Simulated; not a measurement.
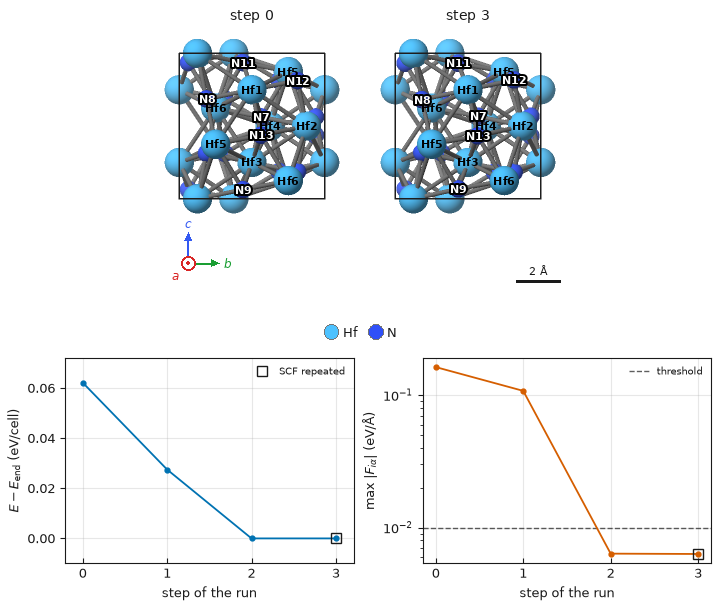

First and last geometry of a relaxation of a crystal of Hf₃N₄ (set up in I-43d), with the history of the run. The picture is a ball-and-stick view of the conventional cell (2 times the calculation's cell), seen along the a axis. Lengths and directions refer to the drawn axes.

Case: the database's cell, atoms relaxed.

Method: DFT PBEsol, scalar-relativistic, plane waves, PAW.

Input file:
```yaml
crystal:
  lattice:
    - [-3.3505, 3.3505, 3.3505]
    - [3.3505, -3.3505, 3.3505]
    - [3.3505, 3.3505, -3.3505]
  atoms:
    - { symbol: Hf, position: [0.25, 0.625, 0.375] }
    - { symbol: Hf, position: [0.375, 0.25, 0.625] }
    - { symbol: Hf, position: [0.75, 0.875, 0.125] }
    - { symbol: Hf, position: [0.125, 0.75, 0.875] }
    - { symbol: Hf, position: [0.625, 0.375, 0.25] }
    - { symbol: Hf, position: [0.875, 0.125, 0.75] }
    - { symbol: "N", position: [0.126, 0.126, 0.126] }
    - { symbol: "N", position: [0.874, 0.5, 0.0] }
    - { symbol: "N", position: [0.5, 0.0, 0.374] }
    - { symbol: "N", position: [0.0, 0.874, 0.5] }
    - { symbol: "N", position: [0.374, 0.5, 0.0] }
    - { symbol: "N", position: [0.626, 0.626, 0.626] }
    - { symbol: "N", position: [0.0, 0.374, 0.5] }
    - { symbol: "N", position: [0.5, 0.0, 0.874] }
basis:
  ecutwfc: 420
kpoints:
  mp_grid: { grid: [6, 6, 6] }
hamiltonian:
  xc: pbesol
scf:
  occupations: { method: gaussian, width: 0.02 }
output:
  forces: true
  stress: true
  eigenvalues: true
relax:
  adjacent_minimum: "off"
  f_tol: 0.01
  max_steps: 40
```

Command:
```bash
dft run input.yaml --threads 4 --pin off --max-ram 10240MiB --backend cpu --events-out ev --progress --plain --runs-dir out
```

### Read the history and describe the run.

It converged. The largest moves, 0.053 Å, are those of 8 atoms (N7, N8, N9, N10 and others). N8 goes along [1 −1 −1]. Hf stays in place. The cell stays as it was. Near-neighbour distances that change, for instance: Hf1–N10 2.474 → 2.438 Å, Hf1–N12 2.179 → 2.210 Å. The space group stays I-43d (No. 220). After 2 accepted moves (3 points after the start) the energy has fallen by 62.2 meV per cell of the calculation. Largest force component: 0.16 eV/Å at the start, 0.0063 eV/Å at the end. 1 step only repeated the SCF at the same geometry.

Cost: the PBEsol relaxation behind this (14 atoms in its input) took 17 s (wall time) on 4 threads of virtual AMD Turin (Zen 5), with a peak memory of 0.8 GiB. The host was shared with other jobs. The program was a development build.
